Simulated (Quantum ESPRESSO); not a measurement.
**Band-structure run, with input and output: Bi (part 3 of 3)**

Bi (2 atoms in the cell); Kohn-Sham DFT of a periodic cell, PBEsol, PseudoDojo 0.4.1 SR PBEsol standard, no spin polarisation (Quantum ESPRESSO 7.5); cutoff 897.98 eV, 6×6×9 k-mesh, fermi-dirac of 0.05 eV. The structure derives from a Materials Project entry.

Geometry of the input (Å; fractional positions):
```
3.4886  -3.1326  0.0000
3.4886  3.1326  0.0000
-1.2602  0.0000  3.1136
Bi 0.7531  0.7531  0.8574
Bi 0.2469  0.2469  0.1426
```

The program's output, continued
```
   -12.6066 -12.5581 -12.5356 -12.5041 -12.4839 -12.4776 -12.4285 -12.4156
   -12.3617 -12.3258  -0.1735   0.9779   6.0195   7.4911   8.2173   9.6656
    13.0456  13.1523  16.3832  16.5215  18.4258  19.3019

          k =-0.2023-0.4505-0.6862 (  4160 PWs)   bands (ev):

   -12.6095 -12.5560 -12.5386 -12.5019 -12.4851 -12.4742 -12.4303 -12.4102
   -12.3616 -12.3301  -0.3360   1.0501   6.3180   7.2282   9.0451  10.1957
    12.4098  12.4967  14.9993  15.7277  18.1909  19.4461

          k =-0.2023-0.4505-0.5351 (  4164 PWs)   bands (ev):

   -12.5998 -12.5465 -12.5315 -12.5042 -12.4877 -12.4560 -12.4391 -12.4218
   -12.3918 -12.3603  -0.8098   0.5030   7.5844   7.9694   9.6967   9.9492
    11.4267  12.4140  15.0897  15.9703  18.0661  20.3230

          k =-0.2023-0.4505-0.3840 (  4148 PWs)   bands (ev):

   -12.5853 -12.5531 -12.5408 -12.5091 -12.4872 -12.4543 -12.4397 -12.4271
   -12.4234 -12.3804  -1.2219  -0.2365   8.1292   9.1880   9.6316  10.5617
    10.9685  12.4746  16.7482  17.3839  18.4268  20.8058

          k =-0.2023-0.4505-0.2329 (  4152 PWs)   bands (ev):

   -12.6054 -12.5947 -12.5400 -12.5037 -12.4838 -12.4581 -12.4415 -12.4269
   -12.4074 -12.3923  -1.3984  -0.8254   7.6545   8.1736  10.7724  11.5004
    12.7213  13.2078  18.0407  19.0419  19.3871  20.2124

          k =-0.1011-0.3379-0.0409 (  4148 PWs)   bands (ev):

   -12.6309 -12.6067 -12.5808 -12.5060 -12.4651 -12.4511 -12.4322 -12.4189
   -12.4142 -12.3691  -1.9572  -0.3987   6.5942   8.7816  10.4217  13.0459
    13.8482  14.5212  16.3970  18.1816  18.9163  19.8221

          k =-0.1011-0.3379 0.1101 (  4156 PWs)   bands (ev):

   -12.6130 -12.5891 -12.5852 -12.5096 -12.4590 -12.4581 -12.4336 -12.4240
   -12.4185 -12.3642  -1.8803  -0.1293   6.4353   8.7761  10.6259  12.0945
    13.6123  13.9702  16.2292  18.6039  19.2947  20.1427

          k =-0.1011-0.3379 0.2612 (  4163 PWs)   bands (ev):

   -12.5985 -12.5613 -12.5562 -12.5104 -12.4758 -12.4521 -12.4403 -12.4255
   -12.4226 -12.3581  -1.4891   0.2696   6.7862   8.5858  10.1410  10.4791
    12.0468  14.3324  16.3998  18.0672  18.7323  19.1221

          k =-0.1011-0.3379 0.4123 (  4161 PWs)   bands (ev):

   -12.6032 -12.5619 -12.5293 -12.5051 -12.4857 -12.4667 -12.4285 -12.4052
   -12.4027 -12.3503  -0.8586   0.6886   7.0381   7.9245   8.3531  10.5434
    12.0858  13.8897  16.3302  17.2324  17.9021  18.6084

          k =-0.1011-0.3379 0.5634 (  4162 PWs)   bands (ev):

   -12.6061 -12.5736 -12.5379 -12.4981 -12.4915 -12.4578 -12.4350 -12.3839
   -12.3771 -12.3366  -0.2164   0.8844   6.1516   6.9718   9.0331  11.1743
    12.2095  13.1225  15.5097  16.2151  16.9949  18.1478

          k =-0.1011-0.3379-0.6452 (  4164 PWs)   bands (ev):

   -12.5992 -12.5778 -12.5381 -12.5061 -12.4834 -12.4434 -12.4399 -12.3878
   -12.3768 -12.3448   0.0055   0.5652   6.1498   6.9038  10.1415  11.4610
    11.7536  12.1055  15.0964  16.1232  16.9565  17.9980

          k =-0.1011-0.3379-0.4942 (  4166 PWs)   bands (ev):

   -12.5841 -12.5709 -12.5255 -12.5144 -12.4814 -12.4490 -12.4285 -12.4052
   -12.4014 -12.3781  -0.4274   0.0144   7.3703   7.7892  10.0476  11.0240
    11.1830  11.5867  16.2636  17.2531  17.7880  18.4471

          k =-0.1011-0.3379-0.3431 (  4157 PWs)   bands (ev):

   -12.5759 -12.5653 -12.5495 -12.5078 -12.4886 -12.4478 -12.4422 -12.4279
   -12.4147 -12.3806  -1.1552  -0.3343   8.1431   9.1955   9.3013  11.0416
    11.1722  11.9792  17.6701  18.6037  19.2487  19.5237

          k =-0.1011-0.3379-0.1920 (  4151 PWs)   bands (ev):

   -12.6073 -12.5892 -12.5735 -12.4987 -12.4845 -12.4523 -12.4381 -12.4216
   -12.4147 -12.3740  -1.7066  -0.4771   7.2424   9.0017  10.1953  11.9875
    12.6868  13.1152  16.9782  19.3621  19.9269  20.9842

          k = 0.0000-0.2252 0.0000 (  4143 PWs)   bands (ev):

   -12.6323 -12.6177 -12.5954 -12.5333 -12.4615 -12.4485 -12.4236 -12.4213
   -12.4091 -12.3339  -2.4818   0.3264   6.7361   8.9007  10.6590  13.7384
    14.2282  14.3801  14.5447  17.5649  18.7980  18.8042

          k = 0.0000-0.2252 0.1511 (  4149 PWs)   bands (ev):

   -12.6220 -12.6032 -12.5750 -12.5300 -12.4648 -12.4562 -12.4312 -12.4276
   -12.4108 -12.3350  -2.3124   0.3917   7.0054   8.9489  10.6702  12.6005
    12.9436  13.7044  14.7594  18.2136  19.4509  19.5805

          k = 0.0000-0.2252 0.3022 (  4158 PWs)   bands (ev):

   -12.6145 -12.5551 -12.5398 -12.5210 -12.4812 -12.4582 -12.4418 -12.4345
   -12.4159 -12.3400  -1.8203   0.5802   7.7211   8.8148   9.9971  10.5068
    11.9748  13.1751  15.3917  17.7158  18.0389  19.8515

          k = 0.0000-0.2252 0.4532 (  4156 PWs)   bands (ev):

   -12.6109 -12.5426 -12.5268 -12.5100 -12.5016 -12.4532 -12.4280 -12.4221
   -12.3952 -12.3494  -1.0820   0.8248   7.3401   7.9903   9.4320  10.1794
    12.2275  12.6864  15.9213  16.5245  17.5061  18.3661

          k = 0.0000-0.2252 0.6043 (  4164 PWs)   bands (ev):

   -12.6104 -12.5563 -12.5317 -12.5155 -12.4995 -12.4490 -12.4289 -12.3943
   -12.3634 -12.3495  -0.3653   0.9376   6.1583   7.0919  10.4242  10.6339
    12.0723  12.4634  15.8835  16.0333  16.5858  17.7775

          k = 0.4045 0.0000 0.1637 (  4157 PWs)   bands (ev):

   -12.6271 -12.6171 -12.5161 -12.4929 -12.4682 -12.4659 -12.4440 -12.4304
   -12.4124 -12.4015  -1.6492  -0.4160   5.6752   6.8471  12.5047  13.4122
    14.5352  15.2086  17.4049  18.5475  19.5580  20.7132

          k = 0.4045 0.0000 0.3148 (  4161 PWs)   bands (ev):

   -12.6100 -12.6015 -12.4947 -12.4879 -12.4746 -12.4693 -12.4462 -12.4399
   -12.4249 -12.4058  -1.2834  -0.4293   5.6936   6.3598  11.1173  13.6047
    14.7511  15.4110  18.4433  19.7194  19.7901  20.7176

          k = 0.4045 0.0000 0.4659 (  4150 PWs)   bands (ev):

   -12.5823 -12.5598 -12.4922 -12.4887 -12.4833 -12.4675 -12.4550 -12.4418
   -12.4374 -12.3932  -0.7596  -0.1315   6.0891   6.3461   8.7884  12.5272
    14.6617  15.0681  18.5484  19.0746  19.9705  20.7188

          k = 0.4045 0.0000 0.6170 (  4157 PWs)   bands (ev):

   -12.5801 -12.5144 -12.5109 -12.5036 -12.4932 -12.4929 -12.4603 -12.4291
   -12.3984 -12.3566  -0.3058   0.4722   6.8118   6.8141   7.0467  10.2547
    13.8136  14.5909  17.9840  18.3665  19.4338  21.0298

          k = 0.4045 0.0000 0.7680 (  4146 PWs)   bands (ev):

   -12.5877 -12.5324 -12.5270 -12.5070 -12.4979 -12.4759 -12.4639 -12.4223
   -12.3595 -12.3250  -0.1979   1.1536   6.3079   7.6399   7.7157   8.6174
    12.3201  13.7583  16.5919  17.2905  19.3670  20.8704

          k = 0.4045 0.0000-0.4406 (  4158 PWs)   bands (ev):

   -12.5962 -12.5363 -12.5258 -12.5060 -12.5001 -12.4836 -12.4458 -12.4194
   -12.3595 -12.3262  -0.5634   1.4405   6.7951   7.8030   8.2226   9.0057
    11.5861  12.7532  15.0908  16.5719  18.7069  20.6580

          k = 0.4045 0.0000-0.2895 (  4149 PWs)   bands (ev):

   -12.5974 -12.5256 -12.5185 -12.5011 -12.4934 -12.4878 -12.4433 -12.4209
   -12.4014 -12.3506  -1.1269   1.0778   7.6453   8.0808   8.6816   9.9765
    11.4031  12.3910  15.2327  16.2206  18.0422  20.0454

          k = 0.4045 0.0000-0.1384 (  4160 PWs)   bands (ev):

   -12.5954 -12.5442 -12.5141 -12.5111 -12.4911 -12.4643 -12.4492 -12.4331
   -12.4259 -12.3732  -1.5707   0.4362   6.7410   8.7658  10.3144  10.6234
    11.4413  13.8016  16.2223  16.9374  17.9656  19.6385

          k = 0.4045 0.0000 0.0126 (  4170 PWs)   bands (ev):

   -12.6077 -12.5981 -12.5273 -12.5013 -12.4755 -12.4613 -12.4454 -12.4306
   -12.4181 -12.3895  -1.7548  -0.1117   6.0377   7.7478  11.5506  12.3192
    13.3999  14.7853  16.6271  18.7634  19.0432  19.5712

          k =-0.1011-0.5631-0.0409 (  4159 PWs)   bands (ev):

   -12.6304 -12.6185 -12.5055 -12.4741 -12.4705 -12.4600 -12.4475 -12.4345
   -12.4236 -12.4106  -1.1254  -0.8826   5.8100   5.9131  13.4189  14.1121
    14.3381  14.5089  18.7725  19.4429  19.9839  20.1058

          k =-0.1011-0.5631 0.1101 (  4168 PWs)   bands (ev):

   -12.6121 -12.6025 -12.5085 -12.4785 -12.4635 -12.4550 -12.4533 -12.4346
   -12.4276 -12.4186  -0.9293  -0.7424   5.6917   5.9747  11.2823  14.0202
    14.9960  15.0395  19.0285  19.7148  19.9997  20.6724

          k =-0.1011-0.5631 0.2612 (  4144 PWs)   bands (ev):

   -12.5813 -12.5628 -12.5086 -12.4874 -12.4725 -12.4640 -12.4526 -12.4426
   -12.4330 -12.3959  -0.6108  -0.3032   6.0733   6.4099   9.0773  11.8319
    14.7376  15.3106  18.4105  18.7183  20.3669  20.8422

          k =-0.1011-0.5631 0.4123 (  4144 PWs)   bands (ev):

   -12.5804 -12.5371 -12.5106 -12.4941 -12.4835 -12.4730 -12.4667 -12.4377
   -12.3944 -12.3611  -0.2093   0.2861   6.5439   7.1373   7.8682   9.4997
    13.6886  14.7145  17.3173  17.8640  19.6361  20.4441

          k =-0.1011-0.5631 0.5634 (  4149 PWs)   bands (ev):

   -12.5892 -12.5432 -12.5218 -12.4995 -12.4949 -12.4751 -12.4464 -12.4332
   -12.3587 -12.3357   0.0054   0.8399   6.1631   7.7361   8.3453   8.5602
    12.3058  13.4973  15.8881  17.6802  18.9427  19.5242

          k =-0.1011-0.5631-0.6452 (  4144 PWs)   bands (ev):

   -12.5905 -12.5406 -12.5261 -12.5045 -12.4966 -12.4734 -12.4398 -12.4249
   -12.3586 -12.3428  -0.1990   0.9555   6.5222   7.3250   8.6622   9.8185
    11.8706  11.9689  15.3723  17.2824  18.5968  19.3862

          k =-0.1011-0.5631-0.4942 (  4153 PWs)   bands (ev):

   -12.5813 -12.5268 -12.5228 -12.5095 -12.4901 -12.4690 -12.4438 -12.4261
   -12.3912 -12.3781  -0.6441   0.4890   7.1517   8.1484   8.5726   9.5475
    11.9467  12.8948  16.1261  16.9378  18.4612  19.9126

          k =-0.1011-0.5631-0.3431 (  4151 PWs)   bands (ev):

   -12.5790 -12.5521 -12.5120 -12.5052 -12.4819 -12.4631 -12.4480 -12.4381
   -12.4159 -12.4053  -1.0204  -0.1590   6.7284   7.5459   9.9338  10.7496
    12.7457  14.0517  17.3201  18.0315  18.8495  20.4821

          k =-0.1011-0.5631-0.1920 (  4156 PWs)   bands (ev):

   -12.6052 -12.6027 -12.5041 -12.4908 -12.4750 -12.4599 -12.4441 -12.4424
   -12.4197 -12.4101  -1.1851  -0.6601   6.1376   6.5202  11.9176  12.9080
    13.6348  14.6003  18.5739  18.9347  19.4637  20.5846

          k =-0.0000-0.4505-0.0000 (  4161 PWs)   bands (ev):

   -12.6325 -12.6155 -12.5470 -12.4867 -12.4558 -12.4551 -12.4371 -12.4258
   -12.4220 -12.3971  -1.4954  -0.6471   5.7239   7.0037  12.5929  13.7091
    14.2543  14.7545  17.7280  18.2513  19.3988  19.4461

          k =-0.0000-0.4505 0.1511 (  4149 PWs)   bands (ev):

   -12.6110 -12.5994 -12.5463 -12.4856 -12.4661 -12.4567 -12.4420 -12.4290
   -12.4220 -12.3957  -1.3372  -0.5698   5.9983   7.1647  11.8171  12.3546
    13.8167  14.6368  17.9552  19.0322  19.3328  20.8677

          k =-0.0000-0.4505 0.3022 (  4146 PWs)   bands (ev):

   -12.5794 -12.5627 -12.5417 -12.4865 -12.4809 -12.4550 -12.4491 -12.4389
   -12.4173 -12.3886  -0.8848  -0.3363   6.7255   7.5730   9.8574  10.5536
    13.2694  14.1072  18.0761  18.4068  19.3216  20.0304

          k =-0.0000-0.4505 0.4532 (  4158 PWs)   bands (ev):

   -12.5820 -12.5594 -12.5246 -12.5032 -12.4760 -12.4558 -12.4414 -12.4315
   -12.3927 -12.3716  -0.2400   0.0236   6.8888   8.2911   8.4078   9.2955
    13.0638  13.3979  16.7218  17.1900  17.8768  19.1654

          k =-0.0000-0.4505 0.6043 (  4150 PWs)   bands (ev):

   -12.5919 -12.5664 -12.5354 -12.5100 -12.4680 -12.4601 -12.4303 -12.4251
   -12.3622 -12.3477   0.2659   0.3933   6.2778   6.8608   9.6046  10.0042
    12.2253  12.6073  15.9836  16.1926  17.2830  18.2415

          k =-0.6068 0.0000-0.2456 (  4162 PWs)   bands (ev):

   -12.6315 -12.6204 -12.4726 -12.4680 -12.4668 -12.4615 -12.4544 -12.4428
   -12.4331 -12.4241  -1.0129  -0.7571   5.3197   5.3372  13.4013  14.1371
    15.4355  15.7837  19.1090  19.9870  20.4980  20.6837

          k =-0.6068 0.0000-0.0945 (  4144 PWs)   bands (ev):

   -12.6098 -12.6036 -12.4773 -12.4728 -12.4688 -12.4571 -12.4537 -12.4475
   -12.4421 -12.4214  -0.9363  -0.6099   5.5173   5.6186  11.4208  14.0401
    15.2505  15.5872  19.0110  19.5872  20.6142  20.6413

          k =-0.6068 0.0000 0.0566 (  4139 PWs)   bands (ev):

   -12.5732 -12.5606 -12.4969 -12.4840 -12.4749 -12.4630 -12.4549 -12.4501
   -12.4376 -12.4054  -0.7009  -0.1966   6.0904   6.3990   9.2784  11.6435
    14.6343  14.6842  18.5215  19.4550  19.9972  20.1359

          k =-0.6068 0.0000 0.2076 (  4133 PWs)   bands (ev):

   -12.5629 -12.5278 -12.5204 -12.5022 -12.4918 -12.4730 -12.4447 -12.4446
   -12.3958 -12.3756  -0.3349   0.3707   6.9603   7.0112   8.2906   9.2911
    12.9992  13.6880  17.5211  18.4496  19.0998  19.7031

          k =-0.6068 0.0000 0.3587 (  4139 PWs)   bands (ev):

   -12.5680 -12.5365 -12.5220 -12.5129 -12.5059 -12.4752 -12.4413 -12.4284
   -12.3601 -12.3475  -0.0008   0.8163   6.5183   7.6869   7.8414   9.4592
    11.6111  12.2711  16.5060  18.6009  18.6506  19.6329

     the Fermi energy is    10.2467 ev

!    total energy              =    -327.70854431 Ry
     estimated scf accuracy    <          9.2E-11 Ry
     smearing contrib. (-TS)   =      -0.00060288 Ry
     internal energy E=F+TS    =    -327.70794143 Ry

     The total energy is F=E-TS. E is the sum of the following terms:
     one-electron contribution =     -98.83074298 Ry
     hartree contribution      =      66.90761379 Ry
     xc contribution           =     -85.82736748 Ry
     ewald contribution        =    -209.95744476 Ry

     convergence has been achieved in   8 iterations

     Forces acting on atoms (cartesian axes, Ry/au):

     atom    1 type  1   force =     0.00177016   -0.00000000    0.00096239
     atom    2 type  1   force =    -0.00177016    0.00000000   -0.00096239

     Total force =     0.002849     Total SCF correction =     0.000032

     Computing stress (Cartesian axis) and pressure

          total   stress  (Ry/bohr**3)                   (kbar)     P=      -24.63
  -0.00016199   0.00000000  -0.00001481          -23.83        0.00       -2.18
   0.00000000  -0.00021660  -0.00000000            0.00      -31.86       -0.00
  -0.00001481  -0.00000000  -0.00012375           -2.18       -0.00      -18.20

=------------------------------------------------------------------------------=
   JOB DONE.
=------------------------------------------------------------------------------=
```

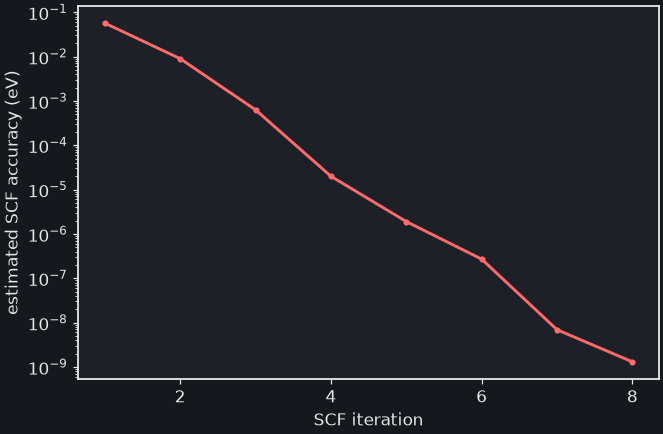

**Figure 1.** Convergence of the self-consistent field: estimated SCF accuracy against the iteration. The field takes 8 iterations in all.

The PBEsol band structure behind this (2 atoms in its input) needed 56 s (wall time) on 2 MPI ranks of Intel Xeon 6975P-C (Granite Rapids). The host was shared, so the time is rough.
